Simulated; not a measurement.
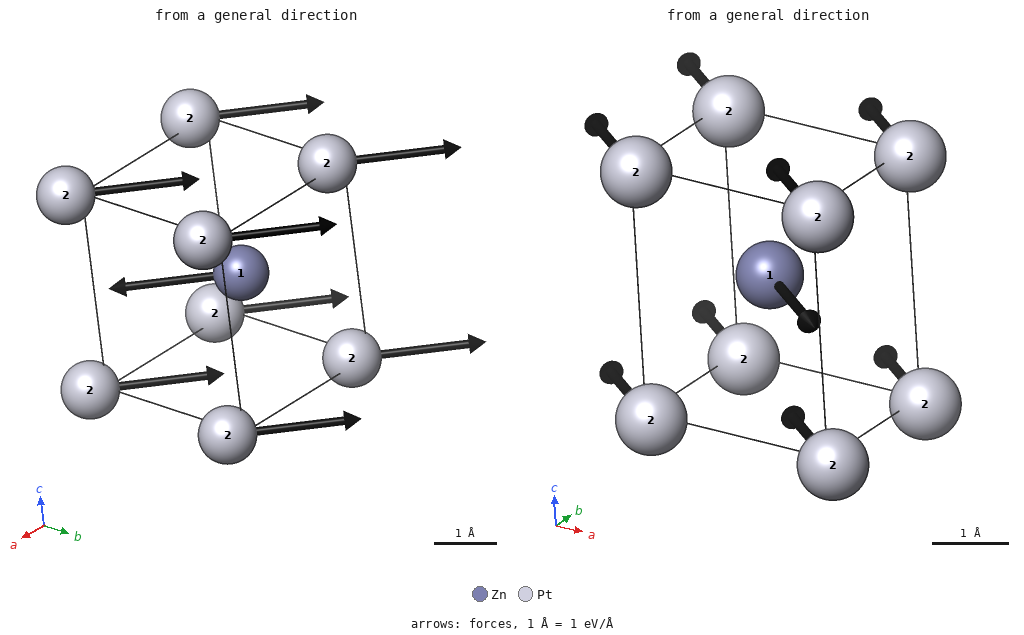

View from two general directions, drawn as a spheres-only model. The wireframe shows the simulation cell. The arrows are the computed forces on the atoms.

System: ZnPt. Calculation details: DFT PBEsol, scalar-relativistic, plane waves, PAW; wavefunction cutoff 420 eV, a 14×14×10 mesh of k-points, Gaussian smearing of 0.1 eV, no spin polarisation.

> Judging by the arrows, is the geometry relaxed?

No. The atoms still feel forces of up to about 1.7 eV/Å, far above a usual threshold of 0.01 to 0.03 eV/Å.

> Which atom has the biggest force on it?

Zn1 and Pt2, about 1.7 eV/Å.

Its origin is a structure as deposited in the Crystallography Open Database. The cell was then strained or its atoms displaced on purpose. The program was used for an electronic-structure calculation on it.

The PBEsol single point behind this (2 atoms in its input) took 30 s (wall time) on one thread (processor not recorded). Command: `dft run input.yaml --threads 1 --pin off --max-ram 1331MiB --backend cpu --events-out ev --progress --plain --runs-dir out`. The program was a development build.
